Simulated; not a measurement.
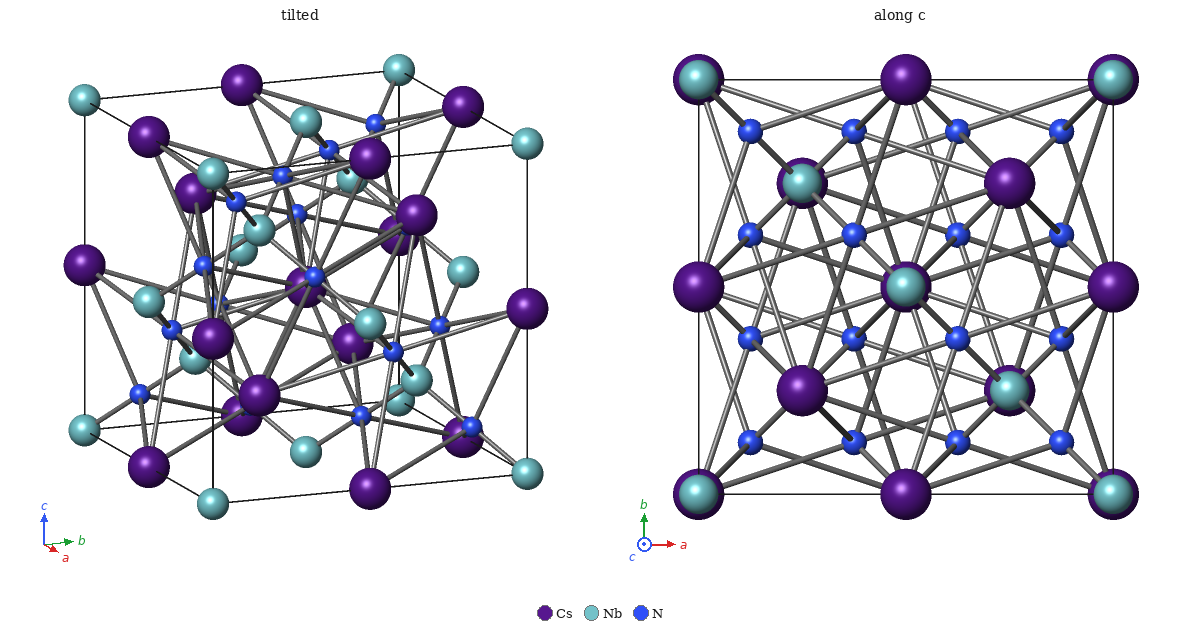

The crystal in a ball-and-stick representation, seen slightly off an axis and along the c axis. One conventional unit cell is framed, with atoms on its boundary repeated.

CsNbN$_{2}$, space group Fd-3m (No. 227), a = 8.894 Å, b = 8.894 Å, c = 8.894 Å, α = 90.00°, β = 90.00°, γ = 90.00°. It goes back to a structure listed in the Materials Project. Earlier steps of the study, as a rule a relaxation of our own, may have changed the cell and positions, so they can lie some per cent off the listed ones. The program was used for an electronic-structure calculation on it.

This one geometry was computed with an electronic-structure code (DFT, plane waves, PAW) at five levels of theory: PBE with spin-orbit coupling, PBE, r2SCAN, HSE06 and PBE0. It was relaxed beforehand with r2SCAN.

### Which level gives the highest pressure at this volume, and what does that say about its equilibrium volume?

Highest: PBE with spin-orbit coupling (1.7 GPa) and PBE (1.7 GPa), which points to the largest equilibrium volume. Lowest, with the smallest volume: HSE06 (-1.0 GPa) and PBE0 (-1.1 GPa). Levels within 0.5 GPa of each other can't be told apart.

### How does the band gap change with the level of theory?

PBE with spin-orbit coupling: a gap of 1.70 eV, indirect; PBE: a gap of 1.70 eV, indirect; r2SCAN: a gap of 2.01 eV, indirect; HSE06: a gap of 2.57 eV, indirect; PBE0: a gap of 3.25 eV, indirect.

### Collect the results in a table.

| level | cutoff (eV) | k-mesh of the run's cell | gap (eV) | pressure (GPa) |
| --- | --- | --- | --- | --- |
| PBE with spin-orbit coupling | 420 | 6×6×6 | 1.70 | 1.7 |
| PBE | 420 | 6×6×6 | 1.70 | 1.7 |
| r2SCAN | 500 | 6×6×6 | 2.01 | 0.0 |
| HSE06 | 420 | 4×4×4 | 2.57 | -1.0 |
| PBE0 | 420 | 4×4×4 | 3.25 | -1.1 |

Gaps are taken on the k-mesh, the band path or extra points of each run.

Cost: 5 timed runs behind this (inputs of 8 atoms) took 4.6 s to 2.2 min of wall time each (median 23 s), on 4 threads of Arm Neoverse V1. Among them: PBE band structure, 4.6 s; r2SCAN single point, 5.6 s; HSE06 single point, 2.1 min; PBE0 single point, 2.2 min. Launch command: `dft run input.yaml --threads 4 --pin off --max-ram 5529MiB --backend cpu --events-out ev --progress --plain --runs-dir out`. The times give a sense of scale, and aren't a controlled comparison. The hosts were shared, so the times are rough. The program was a development build.
